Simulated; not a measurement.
**What a change does: single-point calculation on Co**

System: Co (2 atoms in the cell).
Method of run A: DFT PBE, scalar-relativistic, plane waves, PAW, spin-polarised.

The structure derives from a Materials Project entry. Text and figures count atoms from 1; the logs count them from 0 in places.

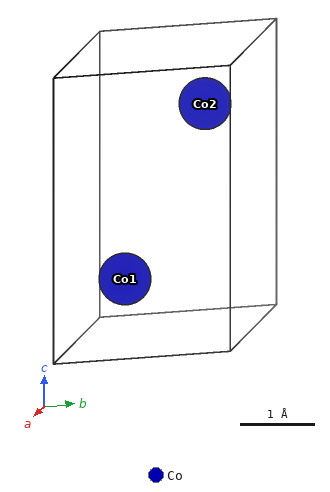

Figure 1. The structure (ball-and-stick view of the cell of the calculation, seen slightly off an axis; atoms are numbered from 1 in the order of the input).

**The input, run A**
```yaml
crystal:
  lattice:
    - [2.4921449399, 0.0, 0.0]
    - [-1.2460724699, 2.1582608278, 0.0]
    - [0.0, 0.0, 4.0337444168]
  atoms:
    - { symbol: Co, position: [0.6116384483, 0.3028246452, 0.2205752499], spin: 1.84 }
    - { symbol: Co, position: [0.3883615517, 0.6971753548, 0.7794247501], spin: 1.84 }
basis:
  ecutwfc: 420
kpoints:
  mp_grid: { grid: [18, 18, 8] }
hamiltonian:
  xc: pbe
scf:
  occupations: { method: gaussian, width: 0.15 }
output:
  forces: true
  stress: true
  eigenvalues: true
  populations: true
magnetization:
  spin_polarized: true
```

Launched with:
```bash
dft run input.yaml --threads 1 --pin off --max-ram 2560MiB --backend cpu --events-out ev --progress --plain --runs-dir out
```

Hardware: 1 thread of Intel Xeon (Sapphire Rapids), 32 GiB of memory available, shared host.

**Output, shortened to warnings, some set-up lines, iterations and results (run A)**
```
Basis set: ecut = 420 eV, 403 PW (Γ), exchange–correlation on 36×36×54 points (8 copies of the dense FFT grid, shifted against one another)
Symmetry: 2 space group operations
k-points: 1300 of 2592
Initial density: superposition of atomic densities (chi_scale 0.1, normalization cell)
[...]
SCF iter   1: F=—  HF=-10251.165567 eV  |F-HF|=—  |Δ(HF+E_count)|=         —  Δρ=9.24e-2 (↑4.36e-2 ↓9.24e-2)  dr2=2.43e0  dr2_m=1.42e-1  M=3.382 μB ∫|m|=3.507 μB  β_m=0.30  …
SCF iter   2: F=—  HF=-10250.529529 eV  |F-HF|=—  |Δ(HF+E_count)|=   6.36e-1  Δρ=4.19e-2 (↑1.95e-2 ↓4.19e-2)  dr2=3.41e-1  dr2_m=1.53e-1  M=3.440 μB ∫|m|=3.608 μB  β_m=0.37  …
SCF iter   3: F=—  HF=-10251.208549 eV  |F-HF|=—  |Δ(HF+E_count)|=   6.79e-1  Δρ=1.98e-2 (↑1.98e-2 ↓1.24e-2)  dr2=1.25e-2  dr2_m=4.47e-2  M=3.386 μB ∫|m|=3.603 μB  β_m=0.47  …
SCF iter   4: F=—  HF=-10251.712703 eV  |F-HF|=—  |Δ(HF+E_count)|=   5.04e-1  Δρ=1.58e-2 (↑1.58e-2 ↓7.26e-3)  dr2=6.48e-2  dr2_m=6.86e-3  M=3.322 μB ∫|m|=3.574 μB  β_m=0.52  …
SCF iter   5: F=—  HF=-10251.905416 eV  |F-HF|=—  |Δ(HF+E_count)|=   1.93e-1  Δρ=1.02e-2 (↑1.02e-2 ↓7.48e-3)  dr2=3.98e-2  dr2_m=1.33e-3  M=3.279 μB ∫|m|=3.553 μB  β_m=0.76  …
SCF iter   6: F=—  HF=-10251.989632 eV  |F-HF|=—  |Δ(HF+E_count)|=   8.42e-2  Δρ=1.09e-3 (↑8.00e-4 ↓1.09e-3)  dr2=7.00e-5  dr2_m=1.47e-4  M=3.236 μB ∫|m|=3.533 μB  β_m=0.88  …
SCF iter   7: F=—  HF=-10251.991252 eV  |F-HF|=—  |Δ(HF+E_count)|=   1.62e-3  Δρ=2.67e-4 (↑2.67e-4 ↓1.31e-4)  dr2=6.86e-6  dr2_m=3.99e-6  M=3.230 μB ∫|m|=3.533 μB  β_m=0.84  …
SCF iter   8: F=—  HF=-10251.991251 eV  |F-HF|=—  |Δ(HF+E_count)|=   7.34e-7  Δρ=1.63e-4 (↑6.04e-5 ↓1.63e-4)  dr2=5.19e-6  dr2_m=1.35e-6  M=3.230 μB ∫|m|=3.534 μB  β_m=0.92  …
SCF iter   9: F=—  HF=-10251.991257 eV  |F-HF|=—  |Δ(HF+E_count)|=   5.70e-6  Δρ=6.19e-5 (↑2.85e-5 ↓6.19e-5)  dr2=1.02e-6  dr2_m=1.06e-7  M=3.229 μB ∫|m|=3.534 μB  β_m=0.85  …
SCF iter  10: F=—  HF=-10251.991257 eV  |F-HF|=—  |Δ(HF+E_count)|=   4.29e-7  Δρ=9.04e-6 (↑8.09e-6 ↓9.04e-6)  dr2=3.73e-8  dr2_m=9.63e-10  M=3.229 μB ∫|m|=3.533 μB  β_m=0.92  …
SCF iter  11: F=-10251.991257 eV  HF=-10251.991257 eV  |F-HF|=1.34e-8  |Δ(HF+E_count)|=   1.26e-8  Δρ=6.23e-6 (↑5.00e-6 ↓6.23e-6)  dr2=1.48e-8  dr2_m=1.12e-10  M=3.229 μB …
SCF 1 converged in 11 iterations: F = -10251.991257 eV  dr2 = 1.48e-8
SCF converged after 11 iterations
Magnetization: 3.2290 μB (18.6145 up, 15.3855 down)
Absolute magnetization: 3.5349 μB (∫|ρ↑−ρ↓|, with the PAW one-centre terms)
Spin contamination: 0.0536 ħ² per cell (⟨S²⟩ above its minimum at these occupations)
Per-site moments (μB) at R_I (Å): [(1.6767540558516163, 0.9144594338475935), (1.6767540558516163, 0.9144594338475935)]
Free energy (F): -10251.991257 eV
Harris-Foulkes:  -10251.991257 eV  (|F-HF|=1.34e-8)
Internal energy: -10251.974681 eV  (E = F + TS)
E sigma→0 (E₀):  -10251.982969 eV
Entropy (-TS):   -0.016577 eV (-8.288 meV/atom)
Fermi energy:    18.792164 eV
--- Per-component energies (eV) ---
  E_band       = -489.041359
  E_kinetic    = 909.375904
  E_local      = -5794.157580  (includes V_loc(G=0)·N_el)
  E_nonlocal   = 909.664522
  E_hartree    = 2438.289367
  E_xc         = -318.454362
  E_vxc        = -410.979244  (∫ρ·V_xc dr)
  E_paw        = -3031.646965  (= ΣΔE_a)
  E_vpaw       = -979.535979  (= ΣTr[D̂ρ^β])
  E_aug_tail   = 0.000150  (compensation charges beyond the density's cutoff)
  E_ewald      = -5365.045718
  E_smearing   = -0.016577  (= −TS)
  E_closure    = 0.000000  (closes the sum)
  Σ components = -10251.991257   (vs F -10251.991257, Δ=0.00e0)
--- Forces (eV/Å), atoms counted from 1 ---
  atom   1  Co     0.54886836     0.39341449     2.49475751
  atom   2  Co    -0.54886836    -0.39341449    -2.49475751
  max |Σ_I F_I| component: 0.00e0 eV/Å
--- Stress (GPa, compression-positive) ---
        2.390940      -5.431076       4.166882
       -5.431078       9.331633       3.070602
        4.166882       3.070602      17.155777
  P = ⅓ Tr σ = 9.6261 GPa (96.261 kbar)
--- Löwdin populations: 2 sites ---
  site symbol       q [e]    m [muB]
     0     Co     16.7828     1.6761
     1     Co     16.7828     1.6761
  spilling = 0.012775 (of n_electrons = 34.000000)
```

The input of run B differs as follows (lines with − go, lines with + come):
```diff
-  ecutwfc: 420
+  ecutwfc: "58.8 Ry"
+  xc_grid: 2
+  dispersion: d3bj
-  populations: true
```

What does this change do to the results?

The total energies belong to different models, so their difference says nothing on which is more stable or more accurate. The pressure goes from 9.63 to 3.21 GPa. The number of SCF iterations is the same. The plane waves at Γ go from 403 to 1099. On the same kind of shared host run B took about 2.1 times as long.

**Output, shortened to warnings, some set-up lines, iterations and results (run B)**
```
Basis set: ecut = 800.0147556320471 eV, 1099 PW (Γ), exchange–correlation on 48×48×80 points (8 copies of the dense FFT grid, shifted against one another)
Symmetry: 2 space group operations
k-points: 1300 of 2592
Initial density: superposition of atomic densities (chi_scale 0.1, normalization cell)
[...]
SCF iter   1: F=—  HF=-10251.993733 eV  |F-HF|=—  |Δ(HF+E_count)|=         —  Δρ=9.36e-2 (↑4.46e-2 ↓9.36e-2)  dr2=2.48e0  dr2_m=1.43e-1  M=3.383 μB ∫|m|=3.508 μB  β_m=0.30  …
SCF iter   2: F=—  HF=-10251.332304 eV  |F-HF|=—  |Δ(HF+E_count)|=   6.61e-1  Δρ=4.33e-2 (↑1.85e-2 ↓4.33e-2)  dr2=3.56e-1  dr2_m=1.55e-1  M=3.444 μB ∫|m|=3.613 μB  β_m=0.37  …
SCF iter   3: F=—  HF=-10252.059927 eV  |F-HF|=—  |Δ(HF+E_count)|=   7.28e-1  Δρ=1.92e-2 (↑1.92e-2 ↓1.20e-2)  dr2=1.21e-2  dr2_m=4.22e-2  M=3.386 μB ∫|m|=3.604 μB  β_m=0.46  …
SCF iter   4: F=—  HF=-10252.559244 eV  |F-HF|=—  |Δ(HF+E_count)|=   4.99e-1  Δρ=1.65e-2 (↑1.65e-2 ↓7.92e-3)  dr2=7.09e-2  dr2_m=6.77e-3  M=3.321 μB ∫|m|=3.575 μB  β_m=0.46  …
SCF iter   5: F=—  HF=-10252.732898 eV  |F-HF|=—  |Δ(HF+E_count)|=   1.74e-1  Δρ=1.13e-2 (↑1.13e-2 ↓7.56e-3)  dr2=4.43e-2  dr2_m=1.87e-3  M=3.284 μB ∫|m|=3.555 μB  β_m=0.73  …
SCF iter   6: F=—  HF=-10252.830697 eV  |F-HF|=—  |Δ(HF+E_count)|=   9.78e-2  Δρ=1.31e-3 (↑1.31e-3 ↓9.91e-4)  dr2=1.92e-4  dr2_m=2.20e-4  M=3.239 μB ∫|m|=3.536 μB  β_m=0.87  …
SCF iter   7: F=—  HF=-10252.833872 eV  |F-HF|=—  |Δ(HF+E_count)|=   3.17e-3  Δρ=1.89e-4 (↑1.89e-4 ↓1.51e-4)  dr2=3.16e-6  dr2_m=3.15e-6  M=3.231 μB ∫|m|=3.536 μB  β_m=0.88  …
SCF iter   8: F=—  HF=-10252.833902 eV  |F-HF|=—  |Δ(HF+E_count)|=   3.03e-5  Δρ=2.16e-4 (↑1.13e-4 ↓2.16e-4)  dr2=1.40e-5  dr2_m=1.06e-6  M=3.230 μB ∫|m|=3.536 μB  β_m=0.88  …
SCF iter   9: F=—  HF=-10252.833908 eV  |F-HF|=—  |Δ(HF+E_count)|=   5.81e-6  Δρ=2.66e-5 (↑2.49e-5 ↓2.66e-5)  dr2=3.28e-7  dr2_m=6.83e-9  M=3.230 μB ∫|m|=3.536 μB  β_m=0.83  …
SCF iter  10: F=—  HF=-10252.833908 eV  |F-HF|=—  |Δ(HF+E_count)|=   8.98e-8  Δρ=7.70e-6 (↑2.38e-6 ↓7.70e-6)  dr2=1.28e-8  dr2_m=1.82e-9  M=3.230 μB ∫|m|=3.536 μB  β_m=0.90  …
SCF iter  11: F=-10252.833908 eV  HF=-10252.833908 eV  |F-HF|=1.02e-8  |Δ(HF+E_count)|=   2.89e-9  Δρ=4.91e-6 (↑4.60e-6 ↓4.91e-6)  dr2=1.09e-8  dr2_m=7.52e-11  M=3.230 μB …
SCF 1 converged in 11 iterations: F = -10252.833908 eV  dr2 = 1.09e-8
SCF converged after 11 iterations
Magnetization: 3.2299 μB (18.6149 up, 15.3851 down)
Absolute magnetization: 3.5371 μB (∫|ρ↑−ρ↓|, with the PAW one-centre terms)
Spin contamination: 0.0538 ħ² per cell (⟨S²⟩ above its minimum at these occupations)
Per-site moments (μB) at R_I (Å): [(1.6775247853573907, 0.9144594338475935), (1.677524785357391, 0.9144594338475935)]
Free energy (F): -10252.833908 eV
Harris-Foulkes:  -10252.833908 eV  (|F-HF|=1.02e-8)
Internal energy: -10252.817321 eV  (E = F + TS)
E sigma→0 (E₀):  -10252.825614 eV
Entropy (-TS):   -0.016587 eV (-8.294 meV/atom)
Fermi energy:    18.789581 eV
--- Per-component energies (eV) ---
  E_band       = -489.167828
  E_kinetic    = 909.434888
  E_local      = -5794.684108  (includes V_loc(G=0)·N_el)
  E_nonlocal   = 910.182826
  E_hartree    = 2438.672058
  E_xc         = -318.450101
  E_vxc        = -410.972136  (∫ρ·V_xc dr)
  E_paw        = -3032.093580  (= ΣΔE_a)
  E_vpaw       = -980.462977  (= ΣTr[D̂ρ^β])
  E_aug_tail   = -0.000003  (compensation charges beyond the density's cutoff)
  E_ewald      = -5365.045718
  E_disp       = -0.833584  (pairwise vdW)
  E_smearing   = -0.016587  (= −TS)
  E_closure    = 0.000000  (closes the sum)
  Σ components = -10252.833908   (vs F -10252.833908, Δ=0.00e0)
--- Forces (eV/Å), atoms counted from 1 ---
  atom   1  Co     0.54952694     0.39388379     2.49764094
  atom   2  Co    -0.54952694    -0.39388379    -2.49764094
  max |Σ_I F_I| component: 0.00e0 eV/Å
--- Stress (GPa, compression-positive) ---
       -4.014071      -5.434111       4.175646
       -5.434112       2.929904       3.076719
        4.175642       3.076717      10.727763
  P = ⅓ Tr σ = 3.2145 GPa (32.145 kbar)
```

**The two runs side by side**

```tsv
quantity	run A	run B
outcome	converged	converged
free energy per atom (eV)	−5125.9956	−5126.4170
energy per atom, smearing taken to zero (eV)	−5125.9915	−5126.4128
gap on the mesh (eV)	0.00	0.00
net moment of the cell (μB)	3.23	3.23
absolute moment of the cell (μB)	3.53	3.54
pressure (GPa)	9.63	3.21
largest force (eV/Å)	2.585	2.588
SCF iterations	11	11
irreducible k-points	1300	1300
plane waves at Γ	403	1099
wall time (shared host)	77 s	2.6 min
```
